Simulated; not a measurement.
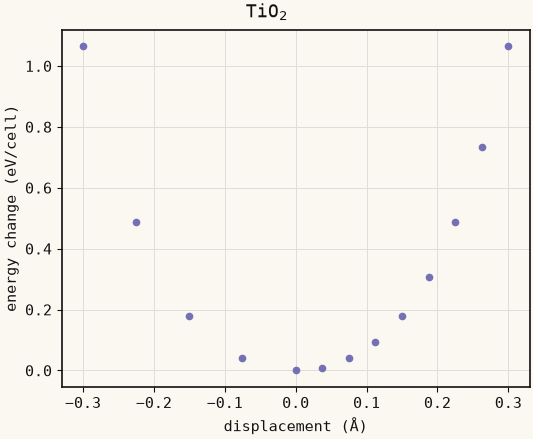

The plot gives the computed energy change against displacement for TiO₂, space group I4_1/amd (No. 141).

Structure:
```yaml
crystal:
  lattice:
    - [-1.89832, 1.89832, 4.83070]
    - [1.89832, -1.89832, 4.83070]
    - [1.89832, 1.89832, -4.83070]
  atoms:
    - { symbol: Ti, position: [0.00000, 0.00000, 0.00000] }
    - { symbol: Ti, position: [0.75000, 0.25000, 0.50000] }
    - { symbol: O, position: [0.20611, 0.20611, 0.00000] }
    - { symbol: O, position: [0.95611, 0.45611, 0.50000] }
    - { symbol: O, position: [0.54389, 0.04389, 0.50000] }
    - { symbol: O, position: [0.79389, 0.79389, 0.00000] }
```

Computed with an electronic-structure code: all atoms of one element of a crystal moved along a line, all else fixed, by plane-wave density functional theory with PAW datasets, free energies less that of the undisturbed cell, pressure positive in compression; scalar-relativistic. Level: r2SCAN+U, no spin polarisation.

- wave cutoff: 500 eV
- k mesh: 8×8×8
- occupations: Gaussian
- smearing width: 0.05 eV
- k shift: (0, 0, 0) (mesh steps)
- start: relaxed
- moved element: O
- direction: (0, 1, 0) (Cartesian unit vector)

The points at displacement −0.225, −0.075, 0.15 and 0.3 follow from computed ones by symmetry.

From this curve and the settings, what does the calculation give for the force along the direction (sum over moved atoms), pressure and gap on the k mesh at the same points?

The force along the direction (sum over moved atoms) falls from 10.0 eV/Å at displacement −0.3000 Å to −10.0 eV/Å at 0.3000 Å, and changes sign near 0.000 Å. The pressure goes from 11.5 GPa at displacement −0.3000 Å to 11.5 GPa at 0.3000 Å, not monotonically, with a low of 0.0 GPa at 0.0000 Å. The gap on the k mesh stays open and runs from 3.560 eV at displacement −0.3000 Å to 3.560 eV at 0.3000 Å, with its least value, 3.133 eV, at 0.0000 Å.

| displacement (Å) | force along the direction (sum over moved atoms) (eV/Å) | pressure (GPa) | gap on the k mesh (eV) |
| --- | --- | --- | --- |
| −0.3000 | 10.0 | 11.5 | 3.560 |
| −0.2250 | 5.6 | 6.2 | 3.494 |
| −0.1500 | 2.8 | 2.6 | 3.455 |
| −0.0750 | 1.1 | 0.7 | 3.229 |
| 0.0000 | 0.0 | 0.0 | 3.133 |
| 0.0375 | −0.5 | 0.2 | 3.158 |
| 0.0750 | −1.1 | 0.7 | 3.229 |
| 0.1125 | −1.8 | 1.5 | 3.342 |
| 0.1500 | −2.8 | 2.6 | 3.455 |
| 0.1875 | −4.0 | 4.2 | 3.473 |
| 0.2250 | −5.6 | 6.2 | 3.494 |
| 0.2625 | −7.6 | 8.6 | 3.524 |
| 0.3000 | −10.0 | 11.5 | 3.560 |

Timing: 9 of the runs behind this (r2SCAN+U single point; inputs of 6 atoms) took 28 to 51 s of wall time each (median 44 s), on one thread of Intel Xeon Platinum 8488C (Sapphire Rapids). Launch command: `dft run input.yaml --threads 1 --pin off --max-ram 2560MiB --backend cpu --events-out ev --progress --plain --runs-dir out`. The hosts were shared, so the times are rough. The program was a development build.
